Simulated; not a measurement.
Cell and atoms:

```cif
data_structure
_symmetry_space_group_name_H-M 'P 63 m c'
_symmetry_Int_Tables_number 186
_cell_length_a 3.0950
_cell_length_b 3.0950
_cell_length_c 15.1700
_cell_angle_alpha 90.000
_cell_angle_beta 90.000
_cell_angle_gamma 120.000
_cell_volume 125.85
loop_
_atom_site_label
_atom_site_type_symbol
_atom_site_symmetry_multiplicity
_atom_site_Wyckoff_symbol
_atom_site_fract_x
_atom_site_fract_y
_atom_site_fract_z
_atom_site_occupancy
Si1 Si 2 a 0.00000 0.00000 0.12500 1
Si2 Si 2 b 0.33333 0.66667 0.29170 1
Si3 Si 2 b 0.33333 0.66667 0.95830 1
C1 C 2 a 0.00000 0.00000 0.00000 1
C2 C 2 b 0.33333 0.66667 0.16670 1
C3 C 2 b 0.33333 0.66667 0.83330 1
```

Question: What crystal do these data define?

Answer: The stoichiometry is SiC. The atoms follow space group P6_3mc (No. 186); the Bravais lattice is primitive hexagonal. Cell content: 6 Si, 6 C, that is 6 formula units. Si is surrounded by four C in a tetrahedral arrangement at 1.90 Å. Around each C lie four Si in a tetrahedral arrangement at 1.90 Å. The bonds build a three-dimensional framework.

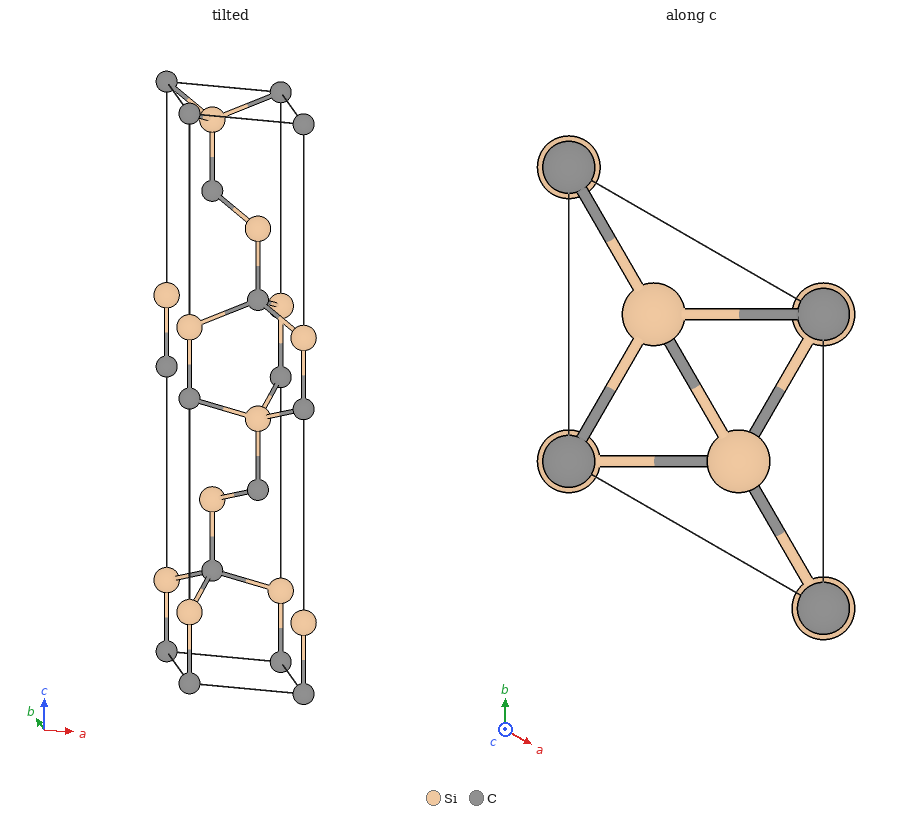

This ball-and-stick model is shown slightly off an axis and along the c axis. The conventional unit cell is drawn as a box. Colours: silicon light orange, carbon grey.

The initial geometry was a structure as deposited in the Crystallography Open Database. Earlier steps of the study may have refined or changed the cell and positions. It was run through an electronic-structure code as a DFT input.

Cost: the run behind this (12 atoms in its input) took 8.5 s on one thread of Intel Xeon 6975P-C (Granite Rapids). The command was `dft run input.yaml --threads 1 --pin off --max-ram 2560MiB --backend cpu --events-out ev --progress --plain --runs-dir out`. The host was shared, so the time is rough. The program was a development build.
